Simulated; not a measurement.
```
CELL_PARAMETERS angstrom
-4.25359 -4.25359 4.25359
4.25359 4.25359 4.25359
-4.25359 4.25359 -4.25359
ATOMIC_POSITIONS crystal
Cu 0.75000 0.50000 0.75000
Mg 0.99805 0.50000 0.50195
Mg 0.75000 0.74805 0.50195
Mg 0.25000 0.50000 0.25000
Mg 0.99805 0.74805 0.24610
Mg 0.75000 0.00000 0.25000
Mg 0.50195 0.50000 0.99805
Mg 0.24610 0.74805 0.99805
Mg 0.99805 0.99610 0.99805
Mg 0.75000 0.25195 0.99805
Mg 0.50195 0.74805 0.75000
Mg 0.25000 0.00000 0.75000
Mg 0.99805 0.25195 0.75000
Mg 0.50195 0.00390 0.50195
Mg 0.25390 0.25195 0.50195
Mg 0.50195 0.25195 0.25390
O 0.01293 0.50000 0.01293
O 0.25000 0.50000 0.75000
O 0.01293 0.76293 0.75000
O 0.48707 0.50000 0.48707
O 0.25000 0.75000 0.50000
O 0.00000 0.00000 0.50000
O 0.75000 0.50000 0.25000
O 0.50000 0.75000 0.25000
O 0.25000 0.00000 0.25000
O 0.00000 0.25000 0.25000
O 0.75000 0.76293 0.01293
O 0.50000 0.00000 0.00000
O 0.25000 0.25000 0.00000
O 0.75000 0.00000 0.75000
O 0.48707 0.23707 0.75000
O 0.75000 0.23707 0.48707
```

Computed without spin polarisation.

The calculation used DFT PBE, scalar-relativistic, plane waves, PAW.

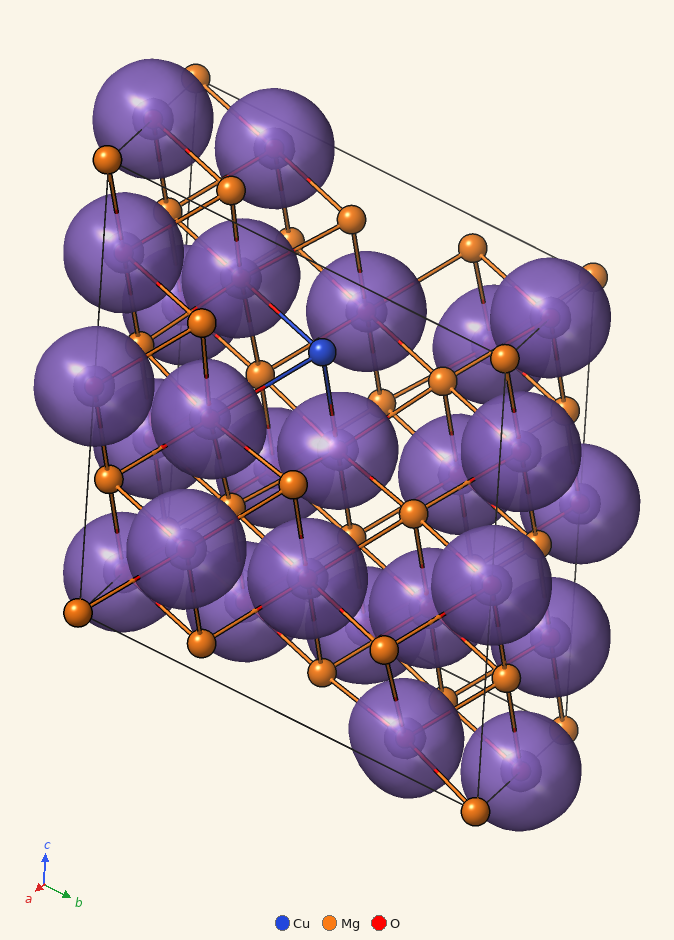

Mg$_{15}$CuO$_{16}$ (cell charge −1, with a compensating background) (cell with a defect). Isosurface of the electron localisation function at 0.65 (purple), seen slightly off an axis. Core shells and regions of very low density are left out. Sticks mark near contacts.

Core electrons are frozen (PAW), and the valence fields are smoothed inside the atomic spheres.

Q: Identify the bonds, lone pairs and shells in this picture.

A: The surface consists of 16 regions wrapped around O (the valence shell of each), counted in one cell of 32 atoms. Any copies at cell faces, edges or corners count once.

Values along the shortest contacts:
Mg–O (2.02 Å): the ELF peaks at about 0.85 in the valence shell of O, 0.6 Å from its nucleus, and is about 0.30 at the midpoint; a largely ionic contact. Cu–O (2.24 Å): the ELF peaks at about 0.80 in the valence shell of O, 0.6 Å from its nucleus, and drops to about 0.10 between the two atoms (no localised pair shows between them).

Q: Metal or insulator at this level of theory?

A: It is gapped, with a Kohn–Sham gap of 2.4 eV on the k-point mesh, an upper bound to the gap of this method.

Run time: the PBE relaxation behind this (32 atoms in its input) took 8 s of wall time on 8 threads of Arm Neoverse V1, with a peak memory of 0.82 GiB. The command was `dft run input.yaml --threads 8 --pin off --max-ram 16384MiB --backend cpu --events-out ev --progress --plain --runs-dir out`. The host was shared, so the time is rough. The program was a development build.
